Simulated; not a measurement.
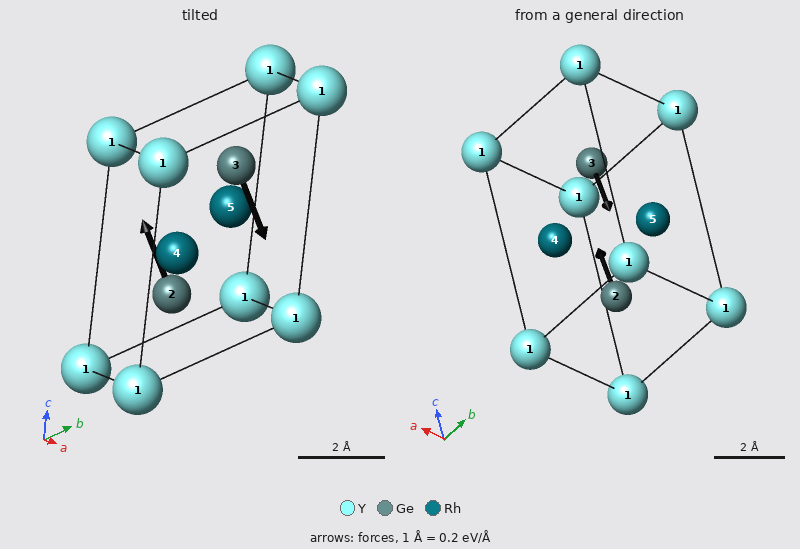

The figure gives a spheres-only picture of the atoms, viewed slightly off an axis and from a general direction. The parallelepiped is the simulation cell. The arrows are the computed forces on the atoms.

System: YGe₂Rh₂. Theory: DFT, PAW plane waves, PBEsol. Numerical settings: E_cut = 420 eV, a 9×9×9 k-point grid, Fermi-Dirac smearing of 0.1 eV, no spin polarisation.

Q: Is the structure at a minimum of the energy?

A: No. The atoms still feel forces of up to about 0.3 eV/Å, far above a usual threshold of 0.01 to 0.03 eV/Å.

Q: Which atom has the biggest force on it?

A: Ge2 and Ge3, about 0.3 eV/Å.

Where the cell comes from: a structure as deposited in the Crystallography Open Database, scaled to 104.4 % of the listed volume. No relaxation was applied. It was the input of a calculation with the program.

Timing: the run behind this (5 atoms in its input) took 71 s of wall time on one thread (processor not recorded). The program was a development build.
